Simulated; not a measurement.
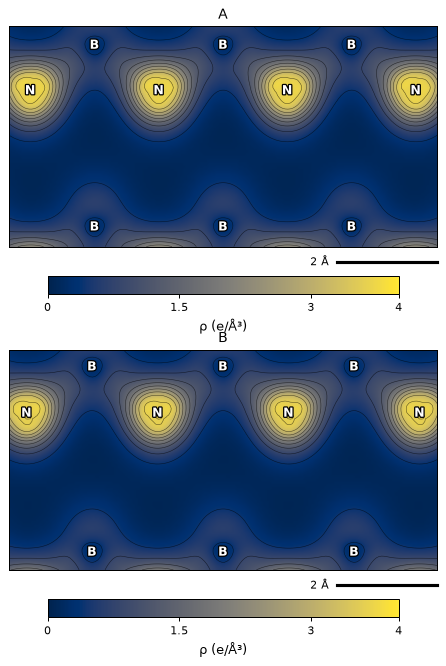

BN. The valence electron density of two cells that differ in size, on the (011̄) plane of each (indices in the axes of the calculation cell), at one length scale and on one colour scale; one has 5.9 and the other 6.3 Å³ an atom.

The calculation used DFT, PBE, PAW with the program's default frozen-core files, scalar-relativistic.

Core electrons are frozen (PAW), and the valence fields are smoothed inside the atomic spheres.

The larger cell:

```
B N
1.0
     0.00000    1.84295    1.84295
     1.84295    0.00000    1.84295
     1.84295    1.84295    0.00000
B N
1 1
Direct
  0.00000 0.00000 0.00000
  0.75000 0.75000 0.75000
```

The smaller cell: a = 2.556 Å, b = 2.556 Å, c = 2.556 Å, α = 60.00°, β = 60.00°, γ = 60.00°.

### Which is the denser cell? Describe the effect of the change.

Panel A is the smaller cell, by 6 % in volume. From the larger cell to the smaller, B–N goes from 1.60 to 1.57 Å, and the density at its midpoint from 1.3 to 1.4 e/Å³; the pressure goes from −17 to 3.0 GPa; the Kohn–Sham gap goes from 4.5 eV to 4.5 eV.

Time and hardware: of two timed runs behind this (inputs of 2 atoms), the shorter took 2.3 s of wall time and the longer 27 s, on one thread of Intel Xeon Platinum 8259CL (Skylake/Cascade Lake). The hosts were shared, so the times are rough. The program was a development build.
